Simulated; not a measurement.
The coordinates of a crystal:

```
CELL_PARAMETERS angstrom
4.39385 0.00000 0.00000
0.00000 4.39385 0.00000
0.00000 0.00000 6.21384
ATOMIC_POSITIONS crystal
Ga 0.00000 0.00000 0.00000
Sb 0.00000 0.50000 0.23391
Ga 0.50000 0.50000 0.50000
Sb 0.50000 0.00000 0.73391
```

Interpret the file: composition, symmetry and coordination.

Answer. Formula: GaSb. The lattice is body-centred orthorhombic and the space group Imm2 (No. 44). Cell content 2 Ga, 2 Sb; Z = 2. Ga is linked to four Sb in a tetrahedral arrangement at 2.63 to 2.75 Å. Each Sb has four Ga in a tetrahedral arrangement at 2.63 to 2.75 Å. The bonds build a three-dimensional framework.

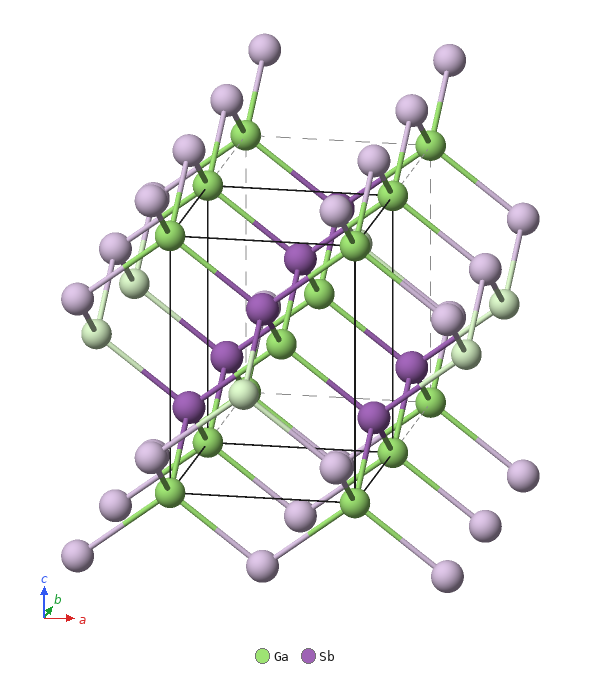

Ball-and-stick model, viewed slightly off an axis. The drawing covers 1×2×1 cells, and the solid lines enclose one conventional unit cell. The bonded neighbours beyond the faces are included, in fainter colours. Colours: gallium green, antimony purple.

It goes back to a structure as deposited in the Crystallography Open Database. The cell was then strained or its atoms displaced on purpose. A calculation with the program used it as input.

At this level of theory the cell isn't at rest (force components up to 0.7 eV/Å), so its distances can differ from those at equilibrium, the more so the softer the solid.

Timing: the PBE single point behind this (2 atoms in its input) took 27 s on one thread of Intel Xeon 6975P-C (Granite Rapids), with a peak memory of 0.95 GiB. Command: `dft run input.yaml --threads 1 --pin off --max-ram 2560MiB --backend cpu --events-out ev --progress --plain --runs-dir out`. The host was shared, and the program was a development build.
